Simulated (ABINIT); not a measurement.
## Al2Ru: geometry relaxation (part 1 of 2)

System: Al2Ru (3 atoms in the cell).
Method: Kohn-Sham DFT of a periodic cell, LDA, JTH PAW LDA v2.0, no spin polarisation (ABINIT 10.8.3).

The structure derives from a Materials Project entry.

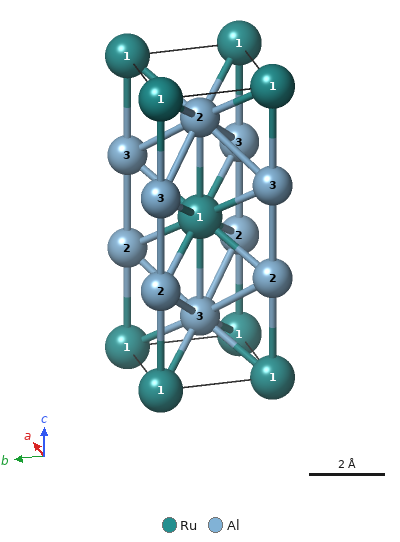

**Figure 1.** The input geometry (ball-and-stick view of the cell 2 times as large as that of the calculation, set on its symmetry axes, seen at an oblique angle; atoms are numbered from 1 in the order of the input). An atom can appear more than once, as a periodic image.

## Summary

| quantity | value |
| --- | --- |
| outcome | converged |
| space group (tolerance 0.01 Å) | I4/mmm (139) |
| electrons treated | 22 |
| free energy | −2728.5085 eV |
| Fermi energy | 12.167 eV |
| gap on the k-point mesh | none (metallic) |
| pressure | 0.07 GPa |
| final volume | 40.13 Å³ |
| largest force (length of the vector) at the end | 0.018 eV/Å |
| final cell | a = 4.720 Å, b = 4.720 Å, c = 4.720 Å, α = 141.69°, β = 141.69°, γ = 55.30° |
| hardware | 1 thread of Arm Neoverse V1, 24 GiB of memory available, shared host |
| wall time | 6.5 min |
| peak memory | 0.18 GiB |

## Input file
```
# Pseudopotentials
pp_dirpath "./"
pseudos "Ru.LDA_PW-JTH.xml, Al.LDA_PW-JTH.xml"

# Structure
acell 3*1.0 Angstrom
rprim
    -1.5604216200     1.5604216200     4.2218055900
     1.5604216200    -1.5604216200     4.2218055900
     1.5604216200     1.5604216200    -4.2218055900
ntypat 2
znucl 44 13
natom 3
typat 1 2 2
xcart
     0.0000000000     0.0000000000     0.0000000000
     0.0000000000     0.0000000000     2.8775641986
     0.0000000000     0.0000000000     5.5660469814 Angstrom
chkprim 0
chksymtnons 0
tolsym 1.0e-6

# Plane-wave basis
ecut 408.170794 eV
pawecutdg 30.0

# k points
kptopt 1
ngkpt 12 12 12
nshiftk 1
shiftk 0.0 0.0 0.0

# Exchange and correlation
ixc 7

# Bands and occupations
nband 15
occopt 3
tsmear 0.00183747

# SCF cycle
nstep 100
tolvrs 1.0e-9

# Output
iomode 3
prtwf 0
prtden 0
prteig 0
prtebands 0
enunit 1

# Relaxation
ionmov 2
ntime 60
tolmxf 0.0005
optcell 2
dilatmx 1.08
ecutsm 0.5
```

Run as:
```bash
abinit run.abi > log 2>&1
```

## Log
```
.Version 10.8.3 of ABINIT
 Symmetries : space group I4/m m m (#139); Bravais tI (body-center tetrag.)
================================================================================
 Values of the parameters that define the memory need of the present run
     intxc =       0    ionmov =       2      iscf =      17    lmnmax =      18
     lnmax =       6     mgfft =      36  mpssoang =       3    mqgrid =    3001
     natom =       3  nloc_mem =       2    nspden =       1   nspinor =       1
    nsppol =       1      nsym =      16    n1xccc =       1    ntypat =       2
    occopt =       3   xclevel =       1
       mpw =         991          nfft =       46656          nkpt =         163
 PAW method is used; the additional fine FFT grid is defined by:
   mgfftf=        48    nfftf =    110592
================================================================================
================================================================================

--------------------------------------------------------------------------------
------------- Echo of variables that govern the present computation ------------
--------------------------------------------------------------------------------
 -outvars: echo values of preprocessed input variables --------
            acell      1.8897261259E+00  1.8897261259E+00  1.8897261259E+00 Bohr
              amu      1.01070000E+02  2.69815390E+01
          chkprim           0
      chksymtnons           0
          dilatmx      1.08000000E+00
             ecut      1.50000000E+01 Hartree
           ecutsm      5.00000000E-01 Hartree
           enunit           1
           ionmov           2
                       outvar_i_n : Printing only first  50 k-points.
              ixc           7
                       outvar_i_n : Printing only first  50 k-points.
         kptrlatt       12    0    0      0   12    0      0    0   12
          kptrlen      7.07704681E+01
            natom           3
            nband          15
            ngfft          36      36      36
          ngfftdg          48      48      48
             nkpt         163
            nstep         100
             nsym          16
            ntime          60
           ntypat           2
                       prtocc : prtvol=0, do not print more k-points.
           occopt           3
          optcell           2
        pawecutdg      3.00000000E+01 Hartree
           prtden           0
        prtebands           0
           prteig           0
            prtwf           0
            rprim     -1.5604216200E+00  1.5604216200E+00  4.2218055900E+00
                       1.5604216200E+00 -1.5604216200E+00  4.2218055900E+00
                       1.5604216200E+00  1.5604216200E+00 -4.2218055900E+00
          spgroup         139
           tolmxf      5.00000000E-04
           tolsym      1.00000000E-06
           tolvrs      1.00000000E-09
           tsmear      1.83747000E-03 Hartree
            typat      1  2  2
           useylm           1
                       outvars : Printing only first  50 k-points.
           xangst      0.0000000000E+00  0.0000000000E+00  0.0000000000E+00
                       1.0725481583E-17  2.2306875074E-17  2.8775641986E+00
                      -1.8002861989E-17  8.1897057348E-17  5.5660469814E+00
            xcart      0.0000000000E+00  0.0000000000E+00  0.0000000000E+00
                       2.0268222761E-17  4.2153884615E-17  5.4378082451E+00
                      -3.4020478643E-17  1.5476300891E-16  1.0518304399E+01
             xred      0.0000000000E+00  0.0000000000E+00  0.0000000000E+00
                       3.4079781000E-01  3.4079781000E-01  1.0584433154E-17
                       6.5920219000E-01  6.5920219000E-01  2.0473375445E-17
            znucl       44.00000   13.00000

================================================================================

 chkinp: Checking input parameters for consistency.

================================================================================
== DATASET  1 ==================================================================

--- !DatasetInfo
iteration_state: {dtset: 1, }
dimensions: {natom: 3, nkpt: 163, mband: 15, nsppol: 1, nspinor: 1, nspden: 1, mpw: 991, }
cutoff_energies: {ecut:  15.0, pawecutdg:  30.0, }
electrons: {nelect:   2.20000000E+01, charge:   0.00000000E+00, occopt:   3.00000000E+00, tsmear:   1.83747000E-03, }
meta: {optdriver: 0, ionmov: 2, optcell: 2, iscf: 17, paral_kgb: 0, }
...

 Exchange-correlation functional for the present dataset will be:
  LDA: Perdew-Wang 92 LSD fit to Ceperley-Alder data - ixc=7
  J.P.Perdew and Y.Wang, PRB 45, 13244 (1992)

 Real(R)+Recip(G) space primitive vectors, cartesian coordinates (Bohr,Bohr^-1):
 R(1)= -2.9487695  2.9487695  7.9780563  G(1)=  0.0000000  0.1695623  0.0626719
 R(2)=  2.9487695 -2.9487695  7.9780563  G(2)=  0.1695623  0.0000000  0.0626719
 R(3)=  2.9487695  2.9487695 -7.9780563  G(3)=  0.1695623  0.1695623  0.0000000
 Unit cell volume ucvol=  2.7748451E+02 bohr^3
 Angles (23,13,12)=  1.41758456E+02  1.41758456E+02  5.51928116E+01 degrees

 Coarse grid specifications (used for wave-functions):

 getcut: wavevector=  0.0000  0.0000  0.0000  ngfft=  36  36  36
         ecut(hartree)=     17.496   => boxcut(ratio)=   2.12419

 Fine grid specifications (used for densities):

 getcut: wavevector=  0.0000  0.0000  0.0000  ngfft=  48  48  48
         ecut(hartree)=     34.992   => boxcut(ratio)=   2.00259

--- Pseudopotential description ------------------------------------------------
- pspini: atom type   1  psp file is ./Ru.LDA_PW-JTH.xml
 Pseudopotential format is: paw10
 basis_size (lnmax)=  6 (lmn_size= 18), orbitals=   0   0   1   1   2   2
 Spheres core radius: rc_sph= 2.21046734
 Shapefunction is SIN type: shapef(r)=[sin(pi*r/rshp)/(pi*r/rshp)]**2
 Radius for shape functions =  2.00219127
 Compensation charge density is not taken into account in XC energy/potential

- pspini: atom type   2  psp file is ./Al.LDA_PW-JTH.xml
 Pseudopotential format is: paw10
 basis_size (lnmax)=  4 (lmn_size=  8), orbitals=   0   0   1   1
 Spheres core radius: rc_sph= 1.90363307
 Shapefunction is SIN type: shapef(r)=[sin(pi*r/rshp)/(pi*r/rshp)]**2
 Radius for shape functions =  1.60786206
 Compensation charge density is not taken into account in XC energy/potential

   4.90124813E+02                                ecore*ucvol(ha*bohr**3)
--------------------------------------------------------------------------------

================================================================================

=== [ionmov= 2] Broyden-Fletcher-Goldfarb-Shanno method (forces)
================================================================================

--- Iteration: ( 1/60) Internal Cycle: (1/1)
--------------------------------------------------------------------------------

---SELF-CONSISTENT-FIELD CONVERGENCE--------------------------------------------

--- !BeginCycle
iteration_state: {dtset: 1, itime: 1, icycle: 1, }
solver: {iscf: 17, nstep: 100, nline: 4, wfoptalg: 10, }
tolerances: {tolvrs: 1.00E-09, }
...

     iter   Etot(hartree)      deltaE(h)  residm     nres2
 ETOT  1  -97.681706865413    -9.768E+01 1.048E+01 3.505E+01
 ETOT  2  -100.36209872629    -2.680E+00 1.160E-01 4.157E+01
 ETOT  3  -100.28153339766     8.057E-02 1.091E-01 6.747E+00
 ETOT  4  -100.27994602160     1.587E-03 1.233E-01 3.740E+00
 ETOT  5  -100.27127133481     8.675E-03 2.027E-02 4.737E-01
 ETOT  6  -100.27040644635     8.649E-04 8.786E-03 5.919E-02
 ETOT  7  -100.27031436165     9.208E-05 8.695E-03 5.874E-03
 ETOT  8  -100.27030982276     4.539E-06 1.811E-03 1.449E-03
 ETOT  9  -100.27030756061     2.262E-06 1.409E-03 9.183E-06
 ETOT 10  -100.27030758560    -2.499E-08 5.478E-04 1.776E-06
 ETOT 11  -100.27030758301     2.598E-09 7.772E-04 1.415E-07
 ETOT 12  -100.27030758281     1.951E-10 2.346E-04 6.318E-09
 ETOT 13  -100.27030758280     9.692E-12 5.356E-04 2.916E-10

 At SCF step   13       nres2   =  2.92E-10 < tolvrs=  1.00E-09 =>converged.

 Cartesian components of stress tensor (hartree/bohr^3)
  sigma(1 1)=  1.38822566E-04  sigma(3 2)=  0.00000000E+00
  sigma(2 2)=  1.38822566E-04  sigma(3 1)=  0.00000000E+00
  sigma(3 3)=  1.77061844E-04  sigma(2 1)=  0.00000000E+00

--- !ResultsGS
iteration_state: {dtset: 1, itime: 1, icycle: 1, }
comment   : Summary of ground state results
lattice_vectors:
- [ -2.9487695,   2.9487695,   7.9780563, ]
- [  2.9487695,  -2.9487695,   7.9780563, ]
- [  2.9487695,   2.9487695,  -7.9780563, ]
lattice_lengths: [   9.00221,    9.00221,    9.00221, ]
lattice_angles: [141.758, 141.758,  55.193, ] # degrees, (23, 13, 12)
lattice_volume:   2.7748451E+02
convergence: {deltae:  9.692E-12, res2:  2.916E-10, residm:  5.356E-04, diffor: null, }
etotal    :  -1.00270308E+02
entropy   :   0.00000000E+00
fermie    :   4.33279092E-01
cartesian_stress_tensor: # hartree/bohr^3
- [  1.38822566E-04,   0.00000000E+00,   0.00000000E+00, ]
- [  0.00000000E+00,   1.38822566E-04,   0.00000000E+00, ]
- [  0.00000000E+00,   0.00000000E+00,   1.77061844E-04, ]
pressure_GPa:  -4.4593E+00
xred      :
- [  0.0000E+00,   0.0000E+00,   0.0000E+00, Ru]
- [  3.4080E-01,   3.4080E-01,   1.0584E-17, Al]
- [  6.5920E-01,   6.5920E-01,   2.0473E-17, Al]
cartesian_forces: # hartree/bohr
- [ -0.00000000E+00,  -0.00000000E+00,  -0.00000000E+00, ]
- [ -1.21716030E-19,   3.11964839E-19,   2.46516433E-03, ]
- [  1.21716030E-19,  -3.11964839E-19,  -2.46516433E-03, ]
force_length_stats: {min:   0.00000000E+00, max:   2.46516433E-03, mean:   1.64344288E-03, }
...

 Integrated electronic density in atomic spheres:
 ------------------------------------------------
 Atom  Sphere_radius  Integrated_density
    1        2.21047         13.78556844
    2        1.90363          0.82448834
    3        1.90363          0.82448834

---OUTPUT-----------------------------------------------------------------------

 Cartesian coordinates (xcart) [bohr]
  0.00000000000000E+00  0.00000000000000E+00  0.00000000000000E+00
  2.02682227611702E-17  4.21538846149765E-17  5.43780824507131E+00
 -3.40204786425244E-17  1.54763008905678E-16  1.05183043987817E+01
 Reduced coordinates (xred)
  0.00000000000000E+00  0.00000000000000E+00  0.00000000000000E+00
  3.40797809995794E-01  3.40797809995794E-01  1.05844331539021E-17
  6.59202190004206E-01  6.59202190004206E-01  2.04733754453749E-17
 Cartesian forces (fcart) [Ha/bohr]; max,rms= 2.46516E-03 1.16209E-03 (free atoms)
 -0.00000000000000E+00 -0.00000000000000E+00 -0.00000000000000E+00
 -1.21716029692541E-19  3.11964839301661E-19  2.46516432564388E-03
  1.21716029692541E-19 -3.11964839301661E-19 -2.46516432564388E-03
 Gradient of E wrt nuclear positions in reduced coordinates (gred)
 -0.00000000000000E+00 -0.00000000000000E+00 -0.00000000000000E+00
 -1.96672198327909E-02 -1.96672198327909E-02  1.96672198327909E-02
  1.96672198327909E-02  1.96672198327909E-02 -1.96672198327909E-02
 Scale of Primitive Cell (acell) [bohr]
  1.88972612590778E+00  1.88972612590778E+00  1.88972612590778E+00
 Real space primitive translations (rprimd) [bohr]
 -2.94876950274535E+00  2.94876950274535E+00  7.97805632192652E+00
  2.94876950274535E+00 -2.94876950274535E+00  7.97805632192652E+00
  2.94876950274535E+00  2.94876950274535E+00 -7.97805632192652E+00
 Unitary Cell Volume (ucvol) [Bohr^3]=  2.77484508242234E+02
 Angles (23,13,12)= [degrees]
  1.41758456136231E+02  1.41758456136231E+02  5.51928115989904E+01
 Lengths [Bohr]
  9.00221449624889E+00  9.00221449624889E+00  9.00221449624889E+00
 Stress tensor in cartesian coordinates (strten) [Ha/bohr^3]
  1.38822566453709E-04  0.00000000000000E+00  0.00000000000000E+00
  0.00000000000000E+00  1.38822566453709E-04  0.00000000000000E+00
  0.00000000000000E+00  0.00000000000000E+00  1.77061843649528E-04
 Total energy (etotal) [Ha]= -1.00270307582802E+02

--- Iteration: ( 2/60) Internal Cycle: (1/1)
--------------------------------------------------------------------------------

---SELF-CONSISTENT-FIELD CONVERGENCE--------------------------------------------

--- !BeginCycle
iteration_state: {dtset: 1, itime: 2, icycle: 1, }
solver: {iscf: 17, nstep: 100, nline: 4, wfoptalg: 10, }
tolerances: {tolvrs: 1.00E-09, }
...

     iter   Etot(hartree)      deltaE(h)  residm     nres2
 ETOT  1  -100.28390703773    -1.003E+02 1.469E+03 7.403E+00
 ETOT  2  -100.29689069555    -1.298E-02 2.822E+01 1.461E+01
 ETOT  3  -100.27004488998     2.685E-02 9.221E-01 2.276E-01
 ETOT  4  -100.27080297691    -7.581E-04 3.325E-01 4.837E-02
 ETOT  5  -100.27073610093     6.688E-05 5.064E-02 4.966E-04
 ETOT  6  -100.27073747904    -1.378E-06 5.031E-04 3.637E-04
 ETOT  7  -100.27073678550     6.935E-07 3.621E-04 3.602E-06
 ETOT  8  -100.27073680133    -1.583E-08 1.709E-04 2.004E-07
 ETOT  9  -100.27073680096     3.687E-10 9.347E-05 2.827E-08
 ETOT 10  -100.27073680087     9.409E-11 4.790E-05 3.845E-09
 ETOT 11  -100.27073680087     4.121E-13 6.744E-05 1.046E-10

 At SCF step   11       nres2   =  1.05E-10 < tolvrs=  1.00E-09 =>converged.

 Cartesian components of stress tensor (hartree/bohr^3)
  sigma(1 1)=  6.03925080E-05  sigma(3 2)=  0.00000000E+00
  sigma(2 2)=  6.03925080E-05  sigma(3 1)=  0.00000000E+00
  sigma(3 3)=  8.19743198E-05  sigma(2 1)=  0.00000000E+00
```
